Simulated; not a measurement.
Cell and atoms:

```cif
data_structure
_symmetry_space_group_name_H-M 'I m -3 m'
_symmetry_Int_Tables_number 229
_cell_length_a 4.0640
_cell_length_b 4.0640
_cell_length_c 4.0640
_cell_angle_alpha 90.000
_cell_angle_beta 90.000
_cell_angle_gamma 90.000
_cell_volume 67.12
loop_
_atom_site_label
_atom_site_type_symbol
_atom_site_symmetry_multiplicity
_atom_site_Wyckoff_symbol
_atom_site_fract_x
_atom_site_fract_y
_atom_site_fract_z
_atom_site_occupancy
Th1 Th 2 a 0.00000 0.00000 0.00000 1
```

> Characterise the structure given above.

The element is thorium. The lattice is body-centred cubic and the space group Im-3m (No. 229). Prototype: body-centred cubic (W type). The cell holds two atoms. Th sits among eight Th in a cubic arrangement at 3.52 Å. The bonds build a three-dimensional framework.

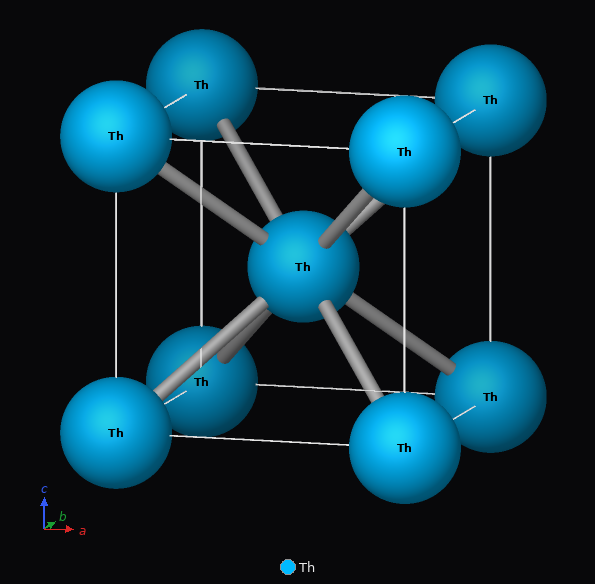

Crystal structure, ball-and-stick style, seen slightly off an axis. Atoms at the boundary of the conventional unit cell (the box) are drawn once for each face, edge or corner they touch. Colours: thorium blue.

The cell started as a structure listed in the Materials Project. The cell was then strained or its atoms displaced on purpose. The program was used for an electronic-structure calculation on it.

The run behind this took 15 s on one thread (processor not recorded). The program was a development build.
